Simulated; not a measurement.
System: P, space group Cmce (No. 64).

Starting cell:
```xyz
4
Lattice="1.6746 -4.9478 0.0000 1.6746 4.9478 0.0000 0.0000 0.0000 3.8298" Properties=species:S:1:pos:R:3 pbc="T T T"
P     1.6746    3.8477    3.6117
P     1.6746   -1.1001    2.1330
P     1.6746   -3.8477    0.2181
P     1.6746    1.1001    1.6968
```

Calculation: one atom of a crystal moved along a line, all else fixed, by plane-wave density functional theory with PAW datasets, free energies less that of the undisturbed cell; scalar-relativistic. Level: PBEsol with D3(BJ), no spin polarisation.

```tsv
setting	value
wave cutoff	420 eV
k mesh	16×16×12
occupations	Gaussian
smearing width	0.15 eV
k shift	(0, 0, 0) (mesh steps)
start	relaxed
moved atom	1
direction	(0.7071, -0.7071, 0) (Cartesian unit vector)
```

Describe the result: the energy change and force along the direction (sum over moved atoms) against displacement. The displacement takes the values −0.300, −0.150, 0.000, 0.225 Å.

The energy rises on both sides of the starting structure, which is therefore the lowest of these points. The energy change is 0.4597 eV/cell at displacement −0.300 Å and 0.1911 eV/cell at 0.225 Å; the lowest computed point is at displacement 0.000 Å (0.0000 eV/cell). The force along the direction (sum over moved atoms) falls from 3.24 eV/Å at displacement −0.300 Å to −1.55 eV/Å at 0.225 Å, and changes sign near 0.00 Å.

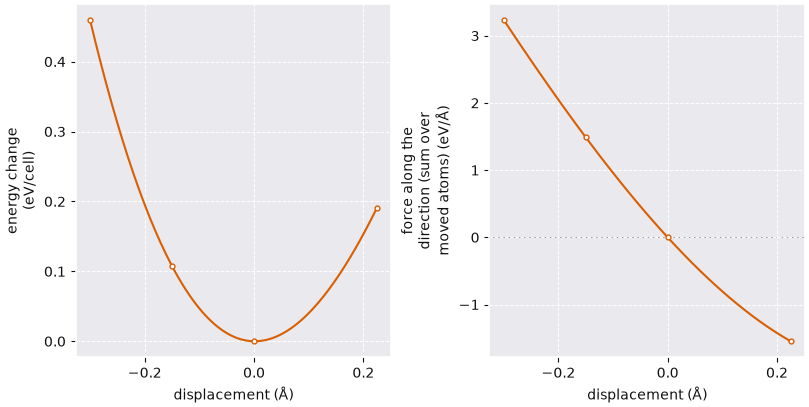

Time and hardware: 4 of the runs behind this (PBEsol+D3(BJ) single point; inputs of 4 atoms) took 29 s to 2.7 min of wall time each, on one thread of Intel Xeon Platinum 8488C (Sapphire Rapids). Launch command: `dft run input.yaml --threads 1 --pin off --max-ram 2560MiB --backend cpu --events-out ev --progress --plain --runs-dir out`. The hosts were shared, and the program was a development build.
